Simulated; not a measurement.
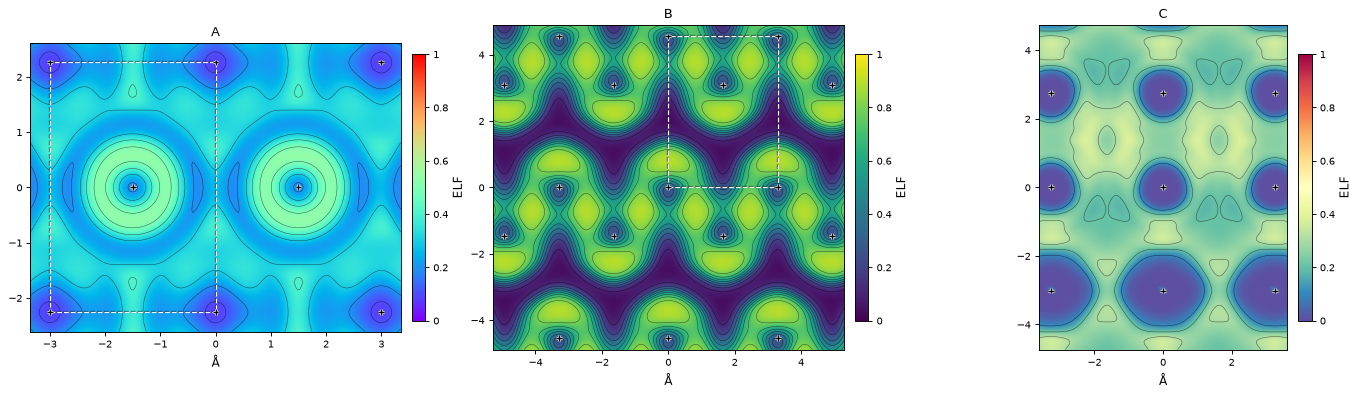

The electron localisation function of 3 systems, each on a plane through atoms (crosses mark nuclei in the plane).

Method: Kohn-Sham DFT of a periodic cell, PBEsol, all-electron PAW datasets made for the crystal.

System 1: TiPd2, the (100) plane of the conventional cell. Space group I4/mmm; a cell that goes back to a database of computed crystals (as listed there, or changed since), not necessarily the ambient phase; computed pressure about −8 GPa in this cell.

```cif
data_structure
_symmetry_space_group_name_H-M 'P 1'
_symmetry_Int_Tables_number 1
_cell_length_a 3.2748
_cell_length_b 3.2748
_cell_length_c 8.7765
_cell_angle_alpha 90.000
_cell_angle_beta 90.000
_cell_angle_gamma 90.000
_cell_volume 94.12
loop_
_atom_site_label
_atom_site_type_symbol
_atom_site_fract_x
_atom_site_fract_y
_atom_site_fract_z
_atom_site_occupancy
Pd1 Pd 0.00000 0.00000 0.34314 1
Pd2 Pd 0.50000 0.50000 0.84314 1
Pd3 Pd 0.00000 0.00000 0.65686 1
Pd4 Pd 0.50000 0.50000 0.15687 1
Ti1 Ti 0.00000 0.00000 0.00000 1
Ti2 Ti 0.50000 0.50000 0.50000 1
```

System 2: NbRu, the (011) plane of the conventional cell. Space group P4/mmm; computed pressure about 5 GPa in this cell.

```
CELL_PARAMETERS angstrom
3.00000 0.00000 0.00000
0.00000 3.00000 0.00000
0.00000 0.00000 3.38000
ATOMIC_POSITIONS crystal
Ru 0.50000 0.50000 0.50000
Nb 0.00000 0.00000 0.00000
```

System 3: P, the (010) plane of the conventional cell. Space group Cmce; a cell that goes back to a database of computed crystals (as listed there, or changed since), not necessarily the ambient phase.

```yaml
crystal:
  lattice:
    - [3.29549, 0.00000, 0.00000]
    - [0.00000, 10.93008, 0.00000]
    - [0.00000, 0.00000, 4.54364]
  atoms:
    - { symbol: P, position: [0.00000, 0.09586, 0.58882] }
    - { symbol: P, position: [0.50000, 0.59586, 0.58882] }
    - { symbol: P, position: [0.00000, 0.90414, 0.41118] }
    - { symbol: P, position: [0.50000, 0.40414, 0.41118] }
    - { symbol: P, position: [0.00000, 0.40414, 0.08882] }
    - { symbol: P, position: [0.50000, 0.90414, 0.08882] }
    - { symbol: P, position: [0.00000, 0.59586, 0.91118] }
    - { symbol: P, position: [0.50000, 0.09586, 0.91118] }
```

> Match each panel to its system.

Panel A is system 2, NbRu: the plane holds Ru and Nb. Nb–Ru (2.71 Å): the ELF is about 0.30 at the midpoint; no shared electron pair shows on this line. Panel B is system 3, P: the plane holds P. P–P (2.20 Å): the ELF peaks at about 0.90 between the atoms; a shared electron pair. Panel C is system 1, TiPd2: the plane holds Pd and Ti. Pd–Pd (2.75 Å): the ELF is about 0.25 at the midpoint: no localised pair shows between them.

Timing: 3 timed runs behind this (PBEsol band structure; inputs of 2 to 4 atoms) took 18 s to 1.8 min of wall time each, on 1 to 2 threads of Arm Neoverse V2 or Intel Xeon at 2.5 GHz (Skylake/Cascade Lake). Launch command of the longest: `dft run input.yaml --threads 2 --pin off --max-ram 8192MiB --backend cpu --events-out ev --progress --plain --runs-dir out`. The hosts were shared, so the times are rough. The program was a development build.
